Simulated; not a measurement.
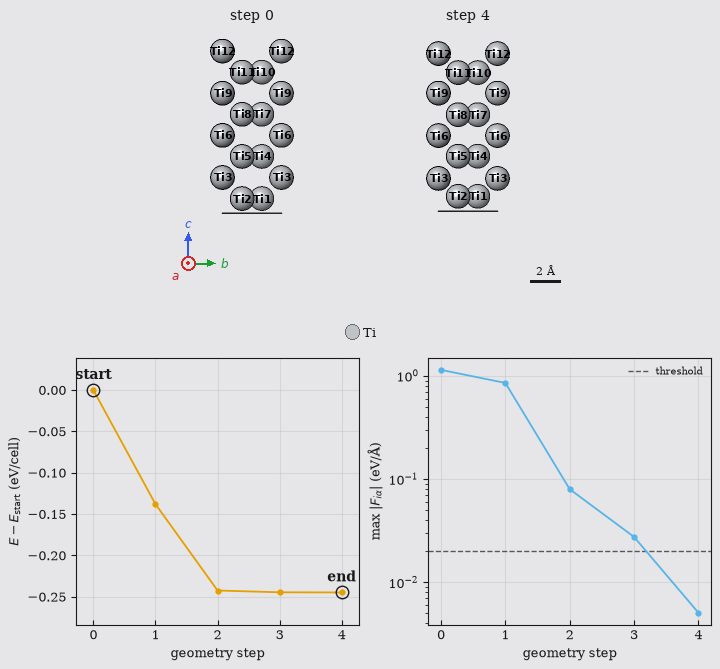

First and last geometry of a relaxation of a slab of composition Ti (cut from the P6/mmm phase), with the history of the run. A spheres-only model of the 2 × 1 repeat of the cell, outlined in the plane, without the vacuum, seen along the a axis.

Case: (0 0 1) slab, atoms relaxed. The slab is the (0 0 1) face of Ti.

All numbers below come from DFT PBE, scalar-relativistic, plane waves, PAW.

Input
```yaml
crystal:
  lattice:
    - [4.5795363026, 0.0, 0.0]
    - [-2.2897681513, 3.9659947756, 0.0]
    - [0.0, 0.0, 24.9126042603]
  atoms:
    - { symbol: Ti, position: [0.3333333333, 0.6666666667, 0.301052428] }
    - { symbol: Ti, position: [0.6666666667, 0.3333333333, 0.301052428] }
    - { symbol: Ti, position: [0.0, 0.0, 0.3578945914] }
    - { symbol: Ti, position: [0.3333333333, 0.6666666667, 0.4147367549] }
    - { symbol: Ti, position: [0.6666666667, 0.3333333333, 0.4147367549] }
    - { symbol: Ti, position: [0.0, 0.0, 0.4715789183] }
    - { symbol: Ti, position: [0.3333333333, 0.6666666667, 0.5284210817] }
    - { symbol: Ti, position: [0.6666666667, 0.3333333333, 0.5284210817] }
    - { symbol: Ti, position: [0.0, 0.0, 0.5852632451] }
    - { symbol: Ti, position: [0.3333333333, 0.6666666667, 0.6421054086] }
    - { symbol: Ti, position: [0.6666666667, 0.3333333333, 0.6421054086] }
    - { symbol: Ti, position: [0.0, 0.0, 0.698947572] }
basis:
  ecutwfc: 420
kpoints:
  mp_grid: { grid: [9, 9, 1] }
hamiltonian:
  xc: pbe
scf:
  occupations: { method: gaussian, width: 0.1 }
output:
  forces: true
  eigenvalues: true
  write_density: true
  write_potential: true
  elf: true
  volumetric_format: npy
relax:
  adjacent_minimum: "off"
  f_tol: 0.02
  max_steps: 60
efield:
  axis: 3
  dipole_correction: true
  ramp_width: 0.04
```

Launched with:
```bash
dft run input.yaml --threads 1 --pin off --max-ram 2560MiB --backend cpu --events-out ev --progress --plain --runs-dir out
```

> Did the run converge, and what did it change?

It converged. Over 4 geometry steps the energy falls by 0.245 eV per cell of the calculation. Largest force component: 1.1 eV/Å at the start, 0.0051 eV/Å at the end. The largest move relative to the structure's centre is that of Ti12, 0.16 Å along the normal (−c). The lattice vectors keep their values. Among the contacts that change: Ti9–Ti12 2.832 → 2.661 Å, Ti1–Ti4 2.832 → 2.696 Å, Ti1–Ti3 2.999 → 2.904 Å, Ti10–Ti12 2.999 → 2.938 Å. Cost: 5 min on 1 thread of Arm Neoverse V2, with other jobs on the host, peak memory 0.82 GiB.
